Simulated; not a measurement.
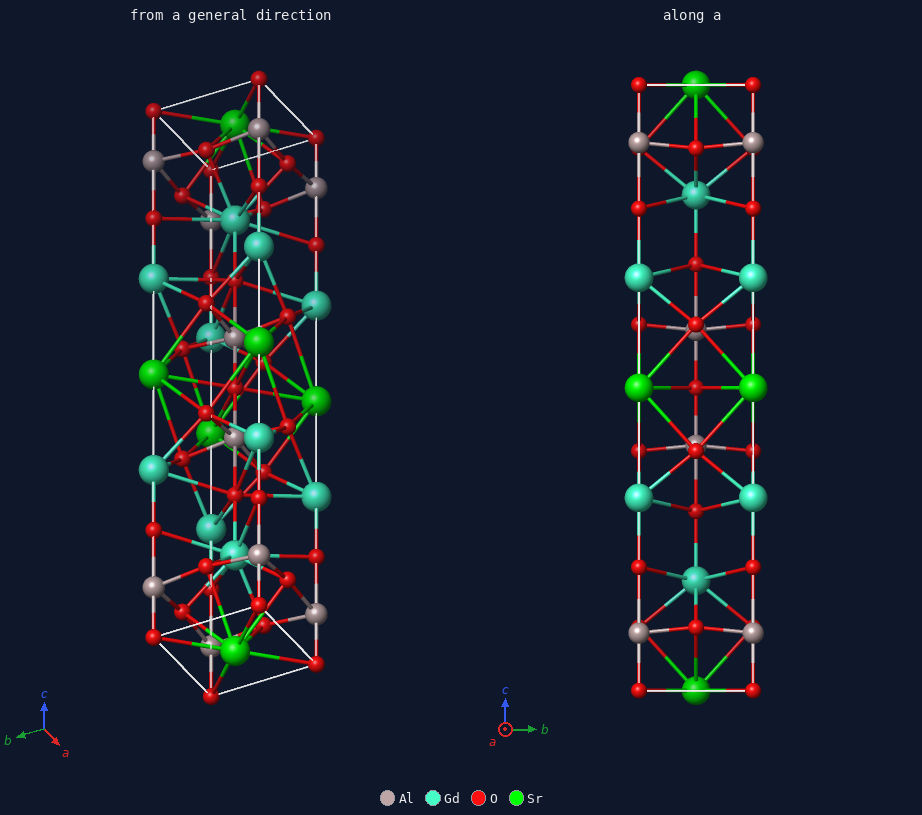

Structure drawing (ball-and-stick), viewed from a general direction and along the a axis. Lines trace the edges of the conventional unit cell.

Q: What composition does the cell have?

A: SrGd₂Al₂O₇. The cell holds 2 Sr, 4 Gd, 4 Al, 14 O, counting shared atoms by their share.

Q: Identify the Bravais lattice.

A: Body-centred tetragonal.

Q: What is the coordination of Gd?

A: Each Gd has nine O.

Q: Is the bonded network molecular, chain-like, layered or three-dimensional?

A: The bonds build a three-dimensional framework.

The initial geometry was a structure based on an entry of the Materials Project, with elements exchanged, so it need not be a known form of the compound. Earlier steps of the study, as a rule a relaxation of our own, may have changed the cell and positions, so they can lie some per cent off the listed ones. It was the input of a calculation with the program.

Run time: the PBE+U single point behind this (12 atoms in its input) took 14 s on 8 threads of Arm Neoverse V2, with a peak memory of 1.2 GiB. The host was shared, so the time is rough. The program was a development build.
